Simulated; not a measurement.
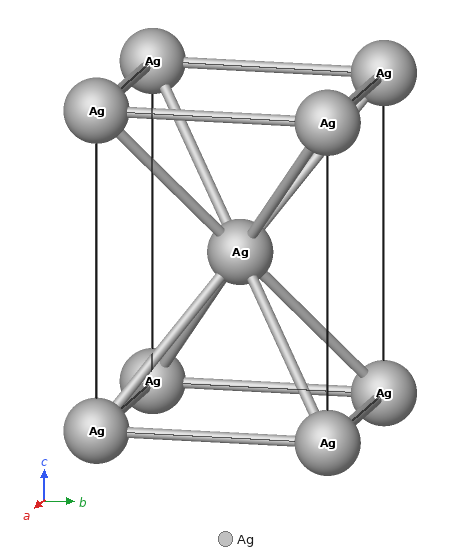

Structure drawing (ball-and-stick), viewed slightly off an axis. The outline marks the conventional unit cell.

Ag, space group I4/mmm (No. 139), a = 2.82 Å, b = 2.82 Å, c = 3.88 Å, α = 90.00°, β = 90.00°, γ = 90.00°.

Theory: DFT PBEsol, scalar-relativistic, plane waves, PAW. Numerical settings: wavefunction cutoff 420 eV, k-points about 0.14 Å⁻¹ apart, Gaussian smearing of 0.15 eV, no spin polarisation.

Metal or not?

Answer. A metal: bands cross the Fermi level.

What pressure does the calculation give for this cell?

Answer. The computed pressure is 11.7 GPa (compressed: it would expand). The stress isn't hydrostatic: its largest component is 12.5 GPa in size.

The structure comes from a structure as deposited in the Crystallography Open Database. The cell was then strained or its atoms displaced on purpose. The program was used for an electronic-structure calculation on it.

At this level of theory the cell isn't at rest (compressed, at 12 GPa), so its distances can differ from those at equilibrium, the more so the softer the solid.

The PBEsol single point behind this took 5.1 s on one thread of AMD EPYC 9R14 (Zen 4), with a peak memory of 0.46 GiB. The command was `dft run input.yaml --threads 1 --pin off --max-ram 2560MiB --backend cpu --events-out ev --progress --plain --runs-dir out`. The host was shared, and the program was a development build.
